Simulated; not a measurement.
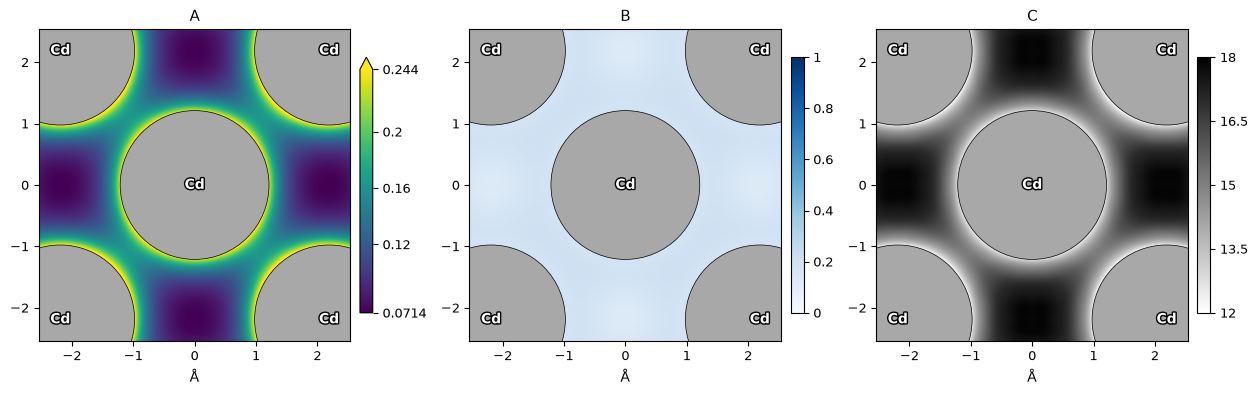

Cd: 3 fields on the (100) plane of the conventional cell, with unlabelled colour scales. Grey discs cover the atomic cores.

Space group Fm-3m; a cell that goes back to a database of computed crystals (as listed there, or changed since), not necessarily the ambient phase.

Level of theory: DFT PBEsol, scalar-relativistic, plane waves, PAW.

**The panels show electron localisation function, electrostatic potential energy of an electron and valence pseudo-density in some order. Assign them.**

Panel A: valence pseudo-density. Panel B: electron localisation function. Panel C: electrostatic potential energy of an electron (low next to the atoms, rising into the space between them). From the grid: Cd–Cd (3.10 Å): the density is about 0.16 e/Å³ at the midpoint; the ELF is about 0.20 at the midpoint; no shared electron pair shows on this line.

The PBEsol cell relaxation behind this (4 atoms in its input) needed 19 s of wall time on one thread of Intel Xeon Platinum 8259CL (Skylake/Cascade Lake), with a peak memory of 0.5 GiB. The host was shared, and the program was a development build.
